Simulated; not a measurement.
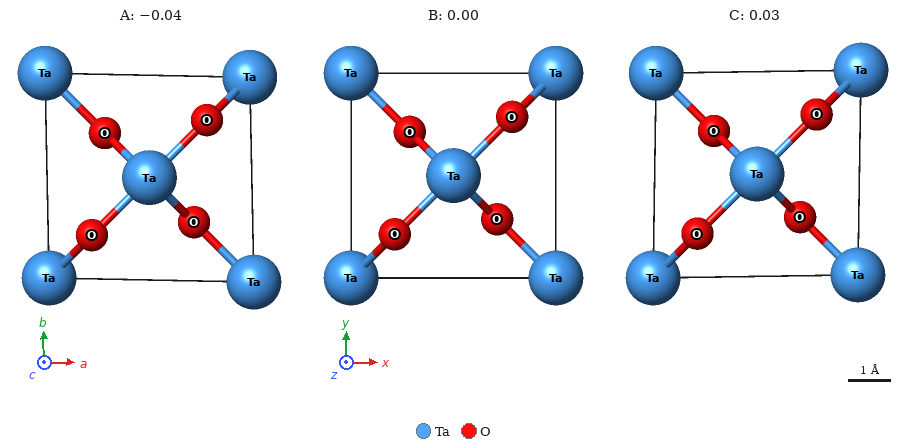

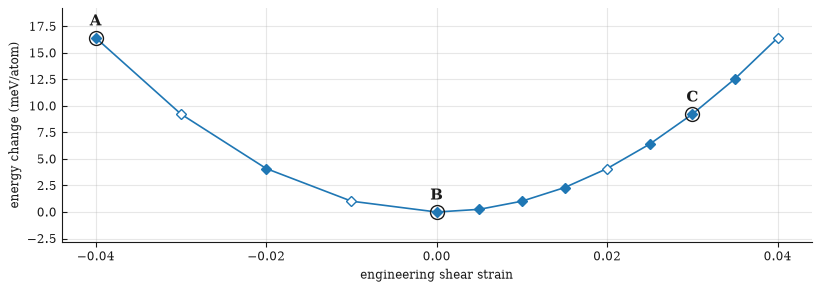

Energy scan for a crystal of TaO2 (P4_2/mnm), in which the cell is strained in shear in the xy plane, with the atoms kept at their fractional coordinates. x, y and z are the Cartesian axes of the input. The lettered frames are marked on the plot. Hollow markers are points alike by symmetry, not computed again. A ball-and-stick model of the cell of the calculation, repeated 1 × 1 × 2 with one cell outlined, seen along the c axis.

Theory: DFT PBEsol, scalar-relativistic, plane waves, PAW. Set-up: plane-wave cutoff 420 eV; k-point mesh 10 × 10 × 16; occupations gaussian; smearing width 0.15 eV; no spin polarisation. Energies (free energies at the smearing named) are counted from the relaxed crystal.

Question: Read off the main features of the energy profile.

Answer: The lowest computed point lies at the strain 0.00 (0.0 meV/atom). The end points stand at 16.4 meV/atom (−0.04) and 16.4 meV/atom (0.04). The curvature at zero strain, (1/V) d²E/dε², is about 280 GPa; it is C₆₆ with clamped ions. The distortion takes the space group from P4_2/mnm to Cmmm. At the strain −0.04 the cell of the drawing goes a 4.951 → 4.952 Å, b 4.951 → 4.952 Å, γ 90.0° → 92.3°.

The computed points:

```csv
engineering shear strain,energy change (meV/atom)
−0.040,16.4
−0.030,9.2
−0.020,4.1
−0.010,1.0
0.000,0.0
0.005,0.3
0.010,1.0
0.015,2.3
0.020,4.1
0.025,6.4
0.030,9.2
0.035,12.6
0.040,16.4
```

Points that are alike by symmetry were computed once.

Timing: 9 of the runs behind this (PBEsol single point; inputs of 6 atoms) took 2.8 to 15 s of wall time each (median 14 s), on 1 to 2 threads of AMD EPYC 9R45 (Zen 5) or Intel Xeon 6975P-C (Granite Rapids). Launch command of the longest: `dft run input.yaml --threads 1 --pin off --max-ram 2560MiB --backend cpu --events-out ev --progress --plain --runs-dir out`. The hosts were shared with other jobs. The program was a development build.
